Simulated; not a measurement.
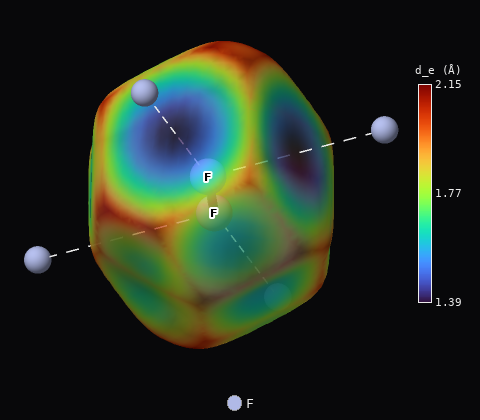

Hirshfeld surface computed for the F2 molecule in F (C2/c, No. 15), coloured by d_e. Dashed lines lead to the closest neighbours outside.

The surface is where the fragment's share of the procrystal density (the sum of the densities of spherically averaged neutral Hartree-Fock atoms) equals one half. d_i and d_e are the distances from the surface to the nearest nucleus inside and outside. Van der Waals radii (Alvarez): F 1.46 Å.

The cell is taken from coordinates from a relaxation with the program, DFT PBE+D3(BJ), scalar-relativistic, plane waves, PAW.

```
F
1.0
     5.76144    0.00000    0.00000
     0.00000    3.52640    0.00000
    -0.98333    0.00000    6.81994
F
8
Direct
  0.75728 0.83333 0.09428
  0.24272 0.83333 0.40572
  0.24272 0.16667 0.90572
  0.75728 0.16667 0.59428
  0.25728 0.33333 0.09428
  0.74272 0.33333 0.40572
  0.74272 0.66667 0.90572
  0.25728 0.66667 0.59428
```

> Which contact with the surroundings is the closest relative to the atoms' sizes?

F···F at 2.79 Å, 95 % of the sum of the van der Waals radii.

> How is the surface shared among contacts (both directions of a pair summed)?

F···F 100 %.

> Give the size and shape of the surface.

It encloses about 32.9 Å³, has an area of about 52 Å² and a globularity of 0.95 (1 for a sphere).

Run time: the PBE+D3(BJ) cell relaxation behind this (4 atoms in its input) took 2.1 min on one thread (processor not recorded). The program was a development build.
